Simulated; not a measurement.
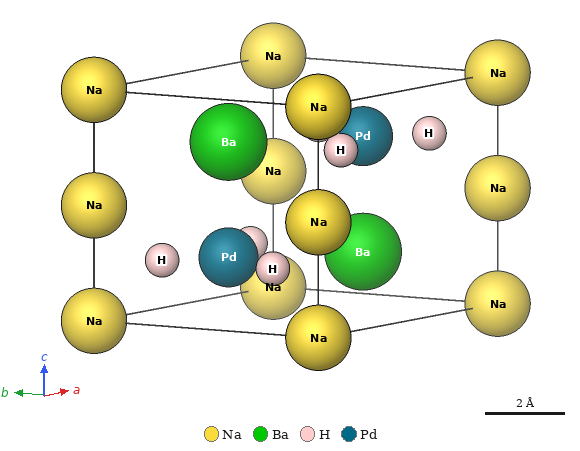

This spheres-only model is shown from a general direction. The edges of the conventional unit cell are marked. Cell: a = 6.068 Å, b = 6.068 Å, c = 6.052 Å, α = 90.00°, β = 90.00°, γ = 120.00°.

The formula is BaNaH₃Pd. The lattice is primitive hexagonal and the space group P6_3/mmc (No. 194). In the cell are 2 Ba, 2 Na, 6 H, 2 Pd, which makes 2 formula units.

Source of the structure: a measured structure from the Crystallography Open Database. Earlier steps of the study may have refined or changed the cell and positions. It was run through an electronic-structure code as a DFT input.

Timing: the run behind this (12 atoms in its input, 3 SCF iterations) took 46 s of wall time on 2 threads (processor not recorded). The program was a development build.
